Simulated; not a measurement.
**MnPt: density, localisation and related maps**

Input

```
crystal:
  lattice:
    - [2.83, 0.0, 0.0]
    - [0.0, 2.83, 0.0]
    - [0.0, 0.0, 3.66]
  atoms:
    - { symbol: Mn, position: [0.0276578645, 0.0276578645, 0.0276578645], spin: 4.02 }
    - { symbol: Pt, position: [0.5, 0.5, 0.5], spin: 0.41 }
basis:
  ecutwfc: 420
kpoints:
  mp_grid: { grid: [16, 16, 14] }
hamiltonian:
  xc: pbesol
scf:
  occupations: { method: gaussian, width: 0.15 }
output:
  forces: true
  stress: true
  eigenvalues: true
  populations: true
  write_density: true
  write_potential: true
  elf: true
  volumetric_format: npy
magnetization:
  spin_polarized: true
```

Run with:

```sh
dft run input.yaml --threads 1 --pin off --max-ram 2560MiB --backend cpu --events-out ev --progress --plain --runs-dir out
```

Below, planes, directions and counts refer to the conventional cell (a = 4.00 Å, b = 4.00 Å, c = 3.66 Å, α = 90.00°, β = 90.00°, γ = 90.00°).

Space group Cm; changed on purpose from its base cell (all Mn atoms moved -0.150 Å, as atom 1 towards its neighbour atom 2 (Pt) at 2.712 A); not relaxed (largest force 0.9 eV/Å); computed pressure about −3 GPa in this cell; spin-polarised.

Theory: DFT PBEsol, scalar-relativistic, plane waves, PAW.

In a PAW calculation such maps are meaningful between the atoms, not at the nuclei.

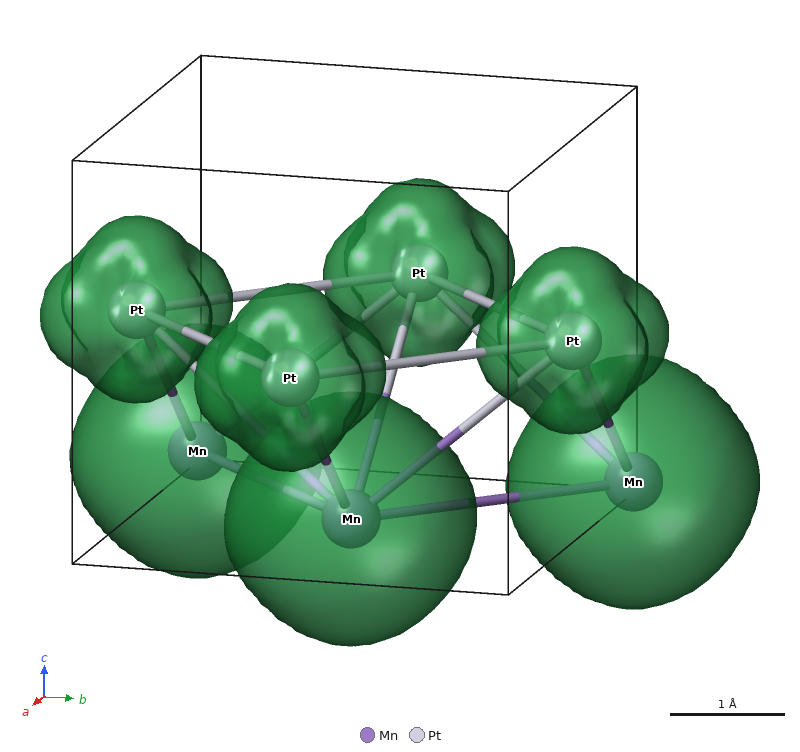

Figure 1. Isosurface of the spin density (up minus down) at +0.08 e/Å³ (green), seen slightly off an axis. Sticks mark near contacts.

> Which atoms carry the moments, and with what signs?

The largest spin moments sit on Mn: +3.6 μB (×2) in one cell of 4 atoms, with smaller moments on other sites: Pt (up to +0.37 μB): parallel main moments, as the calculation's own cell holds one site of this kind. The cell of the calculation (2 atoms) carries 4.2 μB of net spin moment.

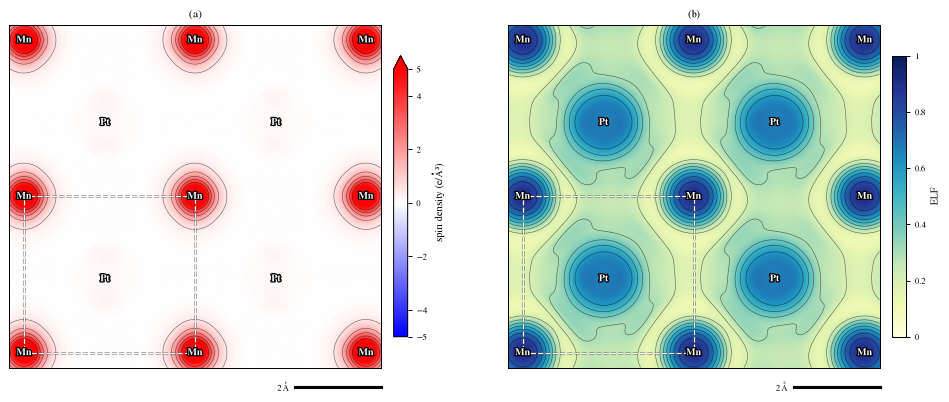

Figure 2. (a) spin density; (b) electron localisation function on the (010) plane of the conventional cell.

> What do the fields say about this system?

Atoms in the plane: Mn and Pt.
Mn–Pt (2.56 Å): the ELF is about 0.35 at the midpoint.
Mn–Pt (2.73 Å): the ELF is about 0.30 at the midpoint.
Mn–Pt (2.86 Å): the ELF is about 0.30 at the midpoint (no shared electron pair shows on this line).
The features right at Mn and Pt lie inside the PAW spheres, where the map follows smoothed inner orbitals and isn't to be read closely.

> Does the calculation give a band gap?

It is metallic or semimetallic at this level of theory: no gap opens.

The PBEsol single point behind this (2 atoms in its input) took 3.8 min of wall time on one thread of Arm Neoverse V1, with a peak memory of 1.3 GiB. The host was shared, so the time is rough. The program was a development build.
